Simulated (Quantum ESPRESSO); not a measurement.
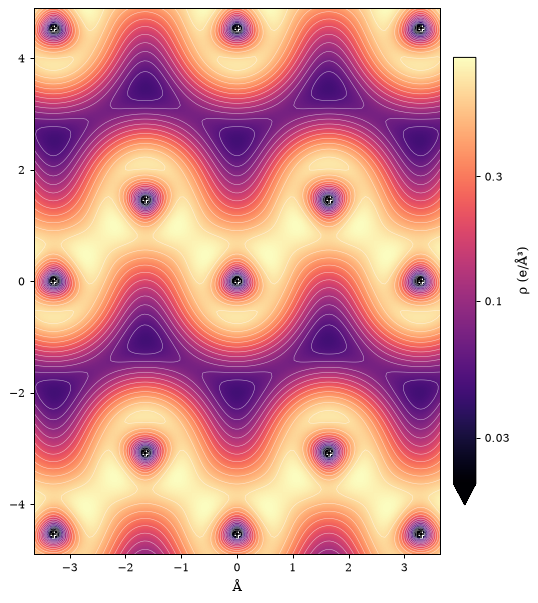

The valence pseudo-density on a plane through atoms (crosses mark nuclei in the plane).

Method: Quantum ESPRESSO 7.5, Kohn-Sham DFT of a periodic cell, rev-vdW-DF2, PseudoDojo 0.4.1 SR PBE standard.

Candidates:
A. P, a = 3.30 Å, b = 10.93 Å, c = 4.54 Å, α = 90.00°, β = 90.00°, γ = 90.00°. Space group Cmce; a cell that goes back to a database of computed crystals (as listed there, or changed since), not necessarily the ambient phase; not relaxed (largest force 0.6 eV/Å).
B. BN, a = 3.63 Å, b = 3.63 Å, c = 3.63 Å, α = 90.00°, β = 90.00°, γ = 90.00°. Space group F-43m; a cell that goes back to a database of computed crystals (as listed there, or changed since), not necessarily the ambient phase.

Which candidate gave the map?

Candidate A: P on the (010) plane of the conventional cell, which holds P. P–P (2.20 Å): ρ at the midpoint is about 0.78 e/Å³.

Timing: of two timed runs behind this (rev-vdW-DF2 band structure), the shorter took 4.8 min of wall time and the longer 7.4 min, on one thread of Intel Xeon 6985P-C (Granite Rapids) or Intel Xeon Platinum 8581C (Emerald Rapids). Shared hosts.
